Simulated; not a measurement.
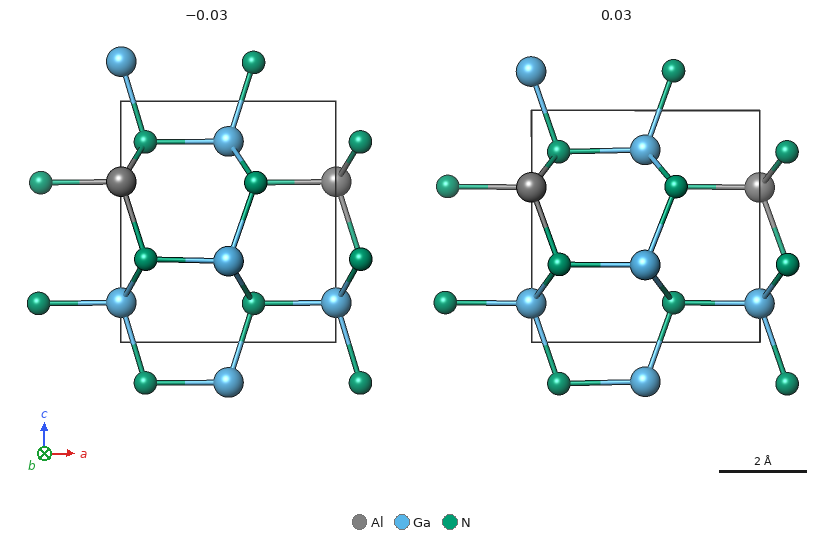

A crystal of AlGa₃N₄ (set up in Pm), under biaxial strain in the a–b plane (c and atoms relaxed), with energies (extrapolated to zero smearing) counted from the relaxed crystal, which is the row at zero. The picture shows the first and the last member. The picture is a ball-and-stick view of the cell of the calculation, seen along the b axis.

Computed with an electronic-structure code: DFT PBEsol, scalar-relativistic, plane waves, PAW. Settings: plane-wave cutoff 420 eV; k-point mesh 6 × 8 × 6; occupations gaussian; smearing width 0.02 eV; no spin polarisation; force threshold 0.008 eV/Å.

```
strain  energy (meV/atom)  a (Å)  b (Å)  c (Å)  band gap (eV)
 −0.03              25.26  4.988  3.070  5.591           2.52
−0.015                  ?      ?      ?      ?              ?
   0.0               0.00  5.142  3.165  5.478           2.36
 0.015               6.00  5.219  3.212  5.427           2.13
  0.03              23.48  5.297  3.260  5.380           1.86
```

Question: Fill in the missing row.

Answer: A parabola through three neighbouring rows (−0.03, 0.0, 0.015) gives, with Lagrange weights, (0.3333)(25.26) + (1.0000)(0.00) + (−0.3333)(6.00) = 6.42 meV/atom. The calculation gives 6.24 meV/atom (a = 5.065 Å, b = 3.118 Å, c = 5.533 Å). The estimate is 0.18 meV/atom too high. For the gap a parabola through the rows −0.03, 0.0, 0.015 gives 2.49 eV, and the calculation 2.45 eV (semilocal gaps, lower than measured ones as a rule). From the first member to the last: Ga–N 1.927 → 2.006 Å, Al–N 1.867 → 1.940 Å, Ga–N 1.920 → 1.991 Å.

The whole series:

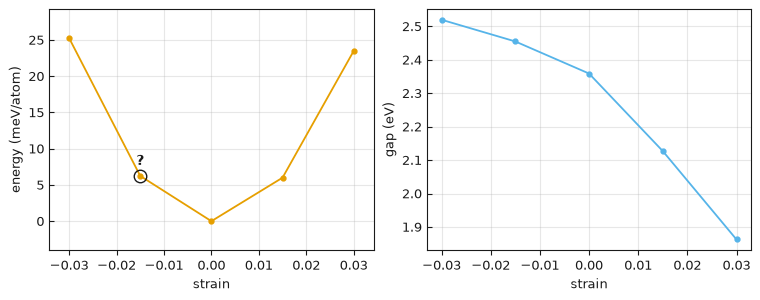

Whether another phase lies lower wasn't checked.

Wall time of the runs with 8 atoms in the input, where recorded: PBEsol single point, 10 s; PBEsol cell relaxation (4 runs), 52 s to 1.7 min each. They ran on 2 threads of Intel Xeon Platinum 8375C (Ice Lake). Launch command: `dft run input.yaml --threads 2 --pin off --max-ram 5120MiB --backend cpu --events-out ev --progress --plain --runs-dir out`. The times give a sense of scale, and aren't a controlled comparison. The hosts were shared with other jobs. The program was a development build.
